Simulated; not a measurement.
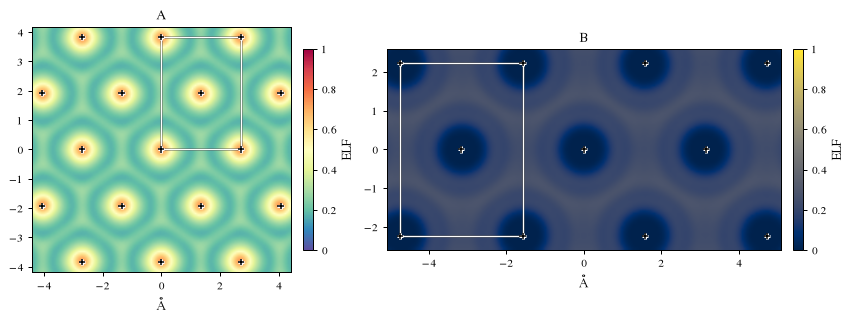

The electron localisation function of 2 systems, each on a plane through atoms (crosses mark nuclei in the plane).

Computed with Kohn-Sham DFT of a periodic cell, LDA, built-in PAW.

System 1: Zn, the (11̄0) plane of the conventional cell. Space group Im-3m; a cell that goes back to a database of computed crystals (as listed there, or changed since), not necessarily the ambient phase; computed pressure about −9 GPa in this cell.

```cif
data_structure
_symmetry_space_group_name_H-M 'P 1'
_symmetry_Int_Tables_number 1
_cell_length_a 3.1589
_cell_length_b 3.1589
_cell_length_c 3.1589
_cell_angle_alpha 90.000
_cell_angle_beta 90.000
_cell_angle_gamma 90.000
_cell_volume 31.52
loop_
_atom_site_label
_atom_site_type_symbol
_atom_site_fract_x
_atom_site_fract_y
_atom_site_fract_z
_atom_site_occupancy
Zn1 Zn 0.00000 0.00000 0.00000 1
Zn2 Zn 0.50000 0.50000 0.50000 1
```

System 2: Ni, the (11̄0) plane of the conventional cell. Space group Im-3m; a cell that goes back to a database of computed crystals (as listed there, or changed since), not necessarily the ambient phase; computed pressure about 2 GPa in this cell; spin-polarised.

```xyz
2
Lattice="2.7109 0.0000 0.0000 0.0000 2.7109 0.0000 0.0000 0.0000 2.7109" Properties=species:S:1:pos:R:3 pbc="T T T"
Ni    0.0000    0.0000    0.0000
Ni    1.3555    1.3555    1.3555
```

Q: Match each panel to its system.

A: Panel A is system 2, Ni: the plane holds Ni. Ni–Ni (2.35 Å): the ELF is about 0.25 at the midpoint: no localised pair shows between them. Panel B is system 1, Zn: the plane holds Zn. Zn–Zn (2.74 Å): the ELF is about 0.30 at the midpoint; no shared electron pair shows on this line.

Timing: of two timed runs behind this (LDA single point), the shorter needed 1.8 s of wall time and the longer 23 s, on 2 threads of Intel Xeon at 2.5 GHz (Skylake/Cascade Lake). Launch command: `dft run input.yaml --threads 2 --pin off --max-ram 5632MiB --backend cpu --events-out ev --progress --plain --runs-dir out`. The hosts were shared, so the times are rough. The program was a development build.
